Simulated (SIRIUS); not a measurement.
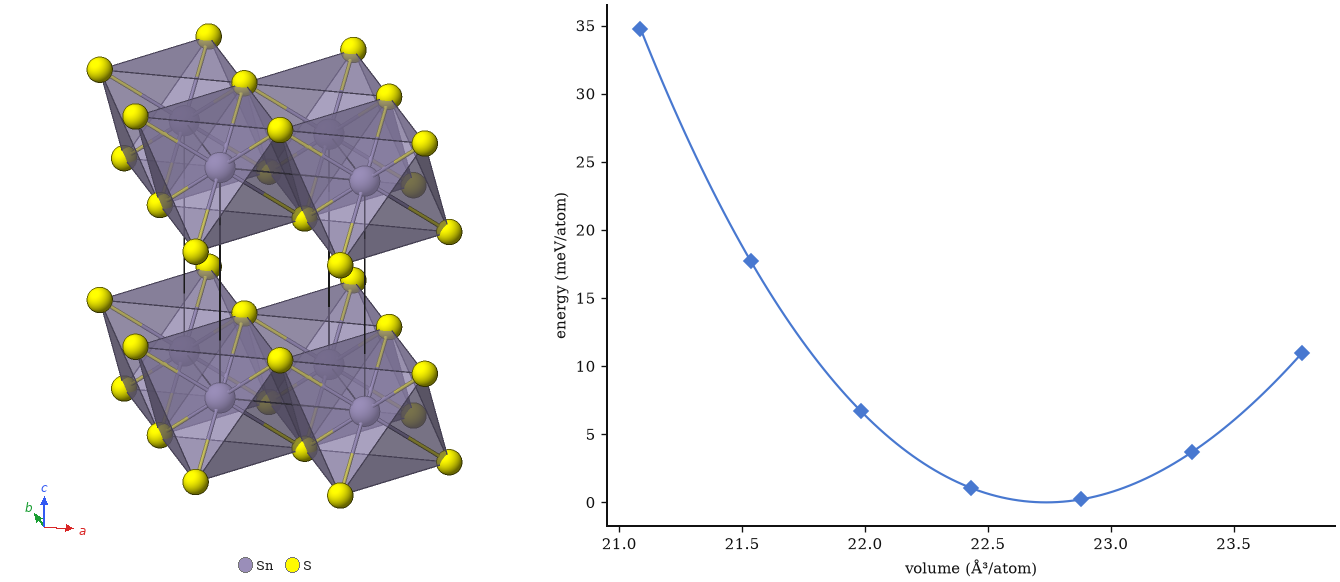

The plot gives the computed energy against volume for SnS₂, space group P-3m1 (No. 164). The conventional cell is drawn beside the plot.

Structure:
```xyz
3
Lattice="3.6390 0.0000 0.0000 -1.8195 3.1515 0.0000 0.0000 0.0000 5.8680" Properties=species:S:1:pos:R:3 pbc="T T T"
Sn    0.0000    0.0000    0.0000
S     1.8195    1.0505    4.4010
S     0.0000    2.1010    1.4670
```

How it was computed, with SIRIUS 7.12.0: all-electron LAPW DFT, no spin polarisation; energies at scaled volumes of the given cell, shape and fractions fixed, counted from the fit's minimum, third-order Birch-Murnaghan fit. Level: PBEsol.

k mesh 8×8×5; occupations Fermi–Dirac; smearing width 0.05 eV; potentials all electron FP LAPW; program settings basis apw+lo standard, gk cutoff 3.53 1/bohr, pw cutoff 20 1/bohr.

This calculation gives: equilibrium volume 22.74 Å³/atom and bulk modulus 80.4 GPa.

Now Sn is replaced by Ti on all its sites, which gives TiS₂ in the same structure. The second calculation uses k mesh 9×9×5. What happens?

The equilibrium volume falls from 22.74 to 18.44 Å³/atom (−19 %) and the bulk modulus rises from 80.4 to 104.2 GPa (+30 %).

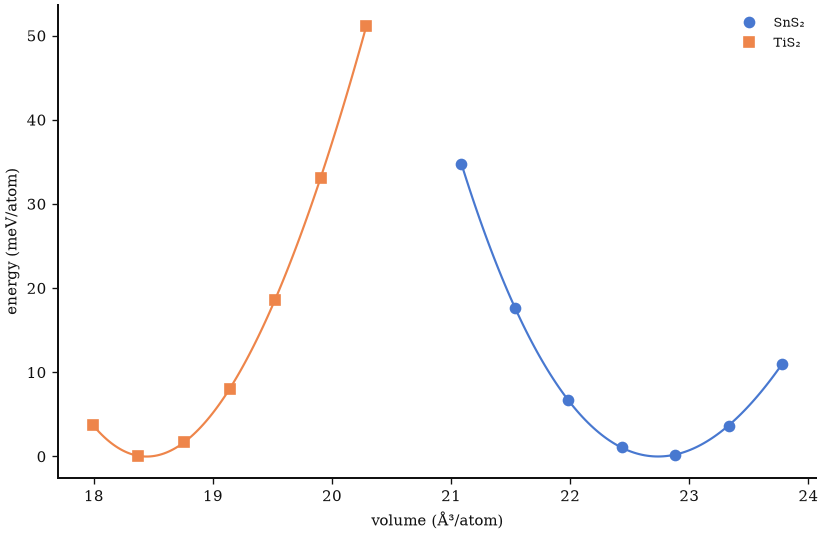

The two results together.

For both, limits of the calculation: the atomic fractions, and in a volume scan the shape, are frozen while scaling, which makes layered, chain and framework solids too stiff.

V0 and the bulk modulus come from third-order Birch–Murnaghan fits.

Timing: of two timed runs behind this (PBEsol equation of state; inputs of 3 atoms), the shorter needed 12 min of wall time and the longer 21 min, on one thread of Arm Neoverse V2. The hosts were shared with other jobs, which can slow a run.
